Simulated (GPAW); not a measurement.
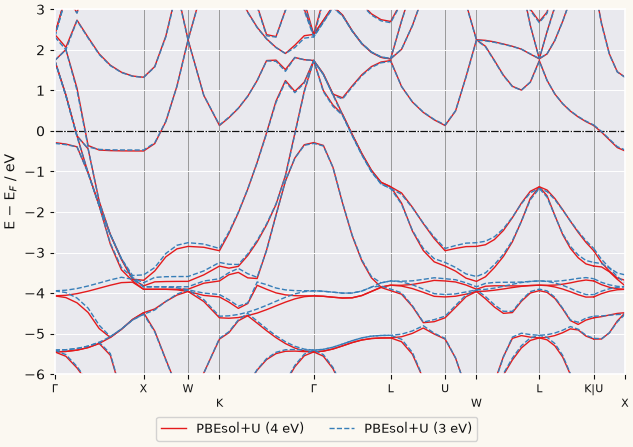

Band structures of fluorite-type NiSi₂, space group Fm-3m, 3 atoms in the primitive cell (cubic a = 5.406 Å), by two methods on the same cell. Each is counted from its own Fermi level.

**What changes from one method to the other?**

Both give a metal. Levels within 1 eV of the Fermi level in either run differ by 0.02 eV on average and by 0.04 eV at most (between Γ and X).

Settings. PBEsol+U (4 eV): Ni d U = 4 eV, PAW data sets generated in the run's folder for this functional, collinear spin, ferromagnetic start that ends with little or no moment, no spin-orbit coupling, 9×9×9 k mesh, 600 eV cutoff, Fermi-Dirac smearing of 0.05 eV (GPAW 26.7.0). PBEsol+U (3 eV): Ni d U = 3 eV, PAW data sets generated in the run's folder for this functional, collinear spin, ferromagnetic start that ends with little or no moment, no spin-orbit coupling, 9×9×9 k mesh, 600 eV cutoff, Fermi-Dirac smearing of 0.05 eV (GPAW 26.7.0).

Run times: of two timed runs behind this (PBEsol+U band structure; inputs of 3 atoms), the shorter took 88 s of wall time and the longer 89 s, on one thread of Intel Xeon Platinum 8488C (Sapphire Rapids). The hosts were shared, so the times are rough.
